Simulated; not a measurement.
TlInTe₂

```
CELL_PARAMETERS angstrom
8.47800 0.00000 0.00000
0.00000 8.47800 0.00000
0.00000 0.00000 7.18550
ATOMIC_POSITIONS crystal
Tl 0.00000 0.00000 0.25000
Tl 0.50000 0.50000 0.75000
Tl 0.00000 0.00000 0.75000
Tl 0.50000 0.50000 0.25000
In 0.00000 0.50000 0.25000
In 0.50000 0.00000 0.75000
In 0.50000 0.00000 0.25000
In 0.00000 0.50000 0.75000
Te 0.18398 0.68398 0.00000
Te 0.68398 0.18398 0.50000
Te 0.31602 0.18398 0.00000
Te 0.81602 0.68398 0.50000
Te 0.81602 0.31602 0.00000
Te 0.31602 0.81602 0.50000
Te 0.18398 0.31602 0.50000
Te 0.68398 0.81602 0.00000
```

Space group I4/mcm.

Method: DFT PBE+D3(BJ), scalar-relativistic, plane waves, PAW.

The density is the valence pseudo-density of a PAW calculation; it isn't the true density close to the nuclei.

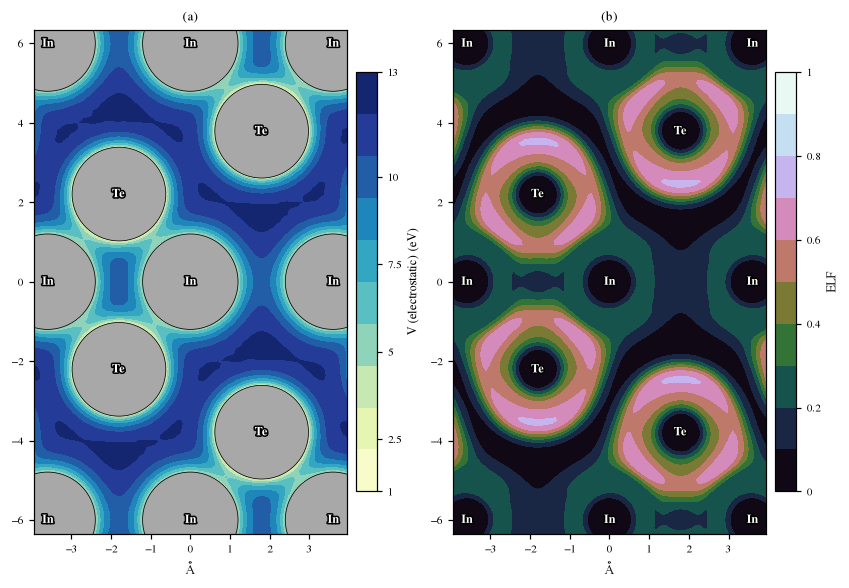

Figure 1. (a) electrostatic potential energy of an electron; (b) ELF on the (11̄0) plane of the conventional cell. Grey discs cover the atomic cores in the potential map.

> What do the fields say about this system?

- The section cuts through In and Te sites.
- In–Te (2.84 Å): the ELF peaks at about 0.65 in the valence shell of Te, 1.3 Å from its nucleus, and is about 0.60 at the midpoint.
- Outside the cores the potential energy rises away from the atoms and is highest about 2.1 Å from the nearest atoms; its zero is arbitrary.

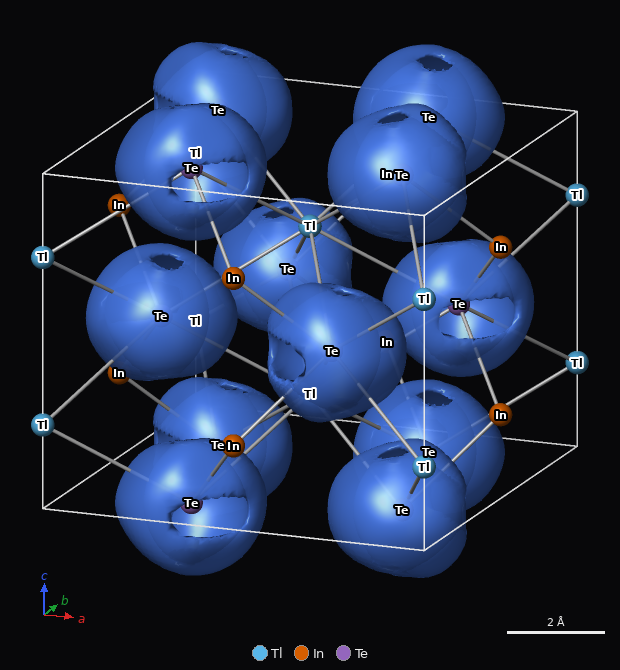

Figure 2. Isosurface of the ELF at 0.6 (blue), seen slightly off an axis. Core shells and regions of very low density are left out. Sticks mark near contacts.

> Identify the bonds, lone pairs and shells in this picture.

At this value the surface marks out eight regions on Te in which the atom's valence shell and bonds are merged, counted in one cell of 16 atoms. Any copies at cell faces, edges or corners count once. Along the contacts the grid gives the following. Tl–Te (3.58 Å): the ELF peaks at about 0.70 in the valence shell of Te, 1.3 Å from its nucleus, and drops to about 0.15 between the two atoms.

> Does the calculation give a band gap?

It is gapped, with a Kohn–Sham gap of 0.27 eV at the computed k-points (the band edges may lie off the mesh, which would make the gap smaller).

Run time: the PBE+D3(BJ) relaxation behind this (8 atoms in its input) needed 1.9 min of wall time on 2 threads of Arm Neoverse V2, with a peak memory of 1.1 GiB. Command: `dft run input.yaml --threads 2 --pin off --max-ram 5120MiB --backend cpu --events-out ev --progress --plain --runs-dir out`. The host was shared, and the program was a development build.
